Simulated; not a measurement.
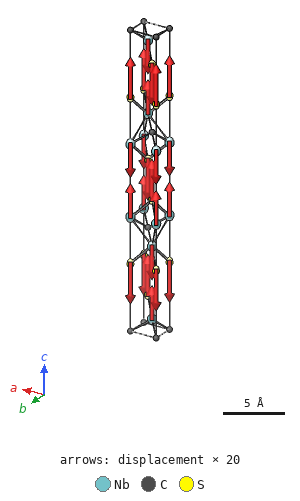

A relaxation of solid Nb2CS2 (set up in R-3m). The starting structure is drawn faded, the final one solid; red arrows show the displacements, magnified 20 times.

Style: ball-and-stick. Shown: the conventional cell (3 times the calculation's cell), from a free direction. Lengths and directions refer to the drawn axes.

Case: the database's cell, atoms relaxed.

Theory: DFT PBE+D3(BJ), scalar-relativistic, plane waves, PAW. Settings: plane-wave cutoff 420 eV; k-point mesh 12 × 12 × 12; occupations gaussian; smearing width 0.1 eV; no spin polarisation; atoms relaxed in a fixed cell; force threshold 0.01 eV/Å; at most 40 steps.

What did the optimiser do to the structure, and how much energy did it gain?

The largest moves, 0.18 Å, are those of S atoms. By element the largest moves are S 0.18 Å, Nb 0.15 Å. C stays in place. The cell doesn't change. Near-neighbour distances that change, for instance: Nb–Nb 2.804 → 3.035 Å, C–Nb 2.155 → 2.232 Å, Nb–S 2.474 → 2.494 Å. Bond angles that change, for instance: Nb–C–Nb 81.2° → 85.7°, Nb–C–Nb 98.8° → 94.3°. The space group stays R-3m (No. 166). The energy falls by 0.665 eV per cell of the calculation in 3 accepted moves (4 points after the start). Largest force component: 3.4 eV/Å at the start, 0.0033 eV/Å at the end. 1 step only repeated the SCF at the same geometry.

Timing: the PBE+D3(BJ) relaxation behind this (5 atoms in its input) took 82 s on one thread (processor not recorded). The program was a development build.
